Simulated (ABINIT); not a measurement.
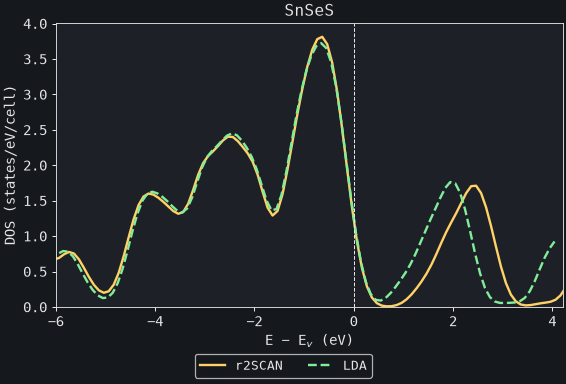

Total densities of states of SnSeS, space group P3m1 (No. 156), 3 atoms in the cell (a = 3.760 Å, c = 6.364 Å (hexagonal axes)), by two methods on the same cell. The DOS curves are built from the levels of the k mesh with Gaussians 0.55 eV wide, which also blur the band edges; ripples of that width can come from the mesh. Each is counted from its own valence-band top.

**What changes from one method to the other?**

r2SCAN gives a gap of 1.28 eV and LDA gives a gap of 0.84 eV.

Settings. r2SCAN: JTH PAW PBE v2.0, no spin polarisation, no spin-orbit coupling, 8×8×4 k mesh, 707 eV cutoff, Fermi-Dirac smearing of 0.05 eV (ABINIT 10.8.3 (patched build)). LDA: JTH PAW LDA v2.0, no spin polarisation, no spin-orbit coupling, 8×8×4 k mesh, 599 eV cutoff, Fermi-Dirac smearing of 0.05 eV (ABINIT 10.8.3 (patched build)).

Gaps are the smallest over all k points computed. Spin-orbit coupling is left out, which matters for Sn and Se. LDA, GGA and most meta-GGA functionals understate gaps. The cell comes from a database of computed structures, and whether it is the stable form of this composition wasn't checked. r2SCAN: the PAW data sets were made with another functional.

Wall-clock times with 3 atoms in the input: LDA band structure, 99 s; r2SCAN band structure, 8.2 min. They ran on one thread of AMD EPYC 7R13 (Zen 3). Launch command: `abinit run.abi > log 2>&1`. Each time covers all that its run computed. The hosts were shared with other jobs, which can slow a run.
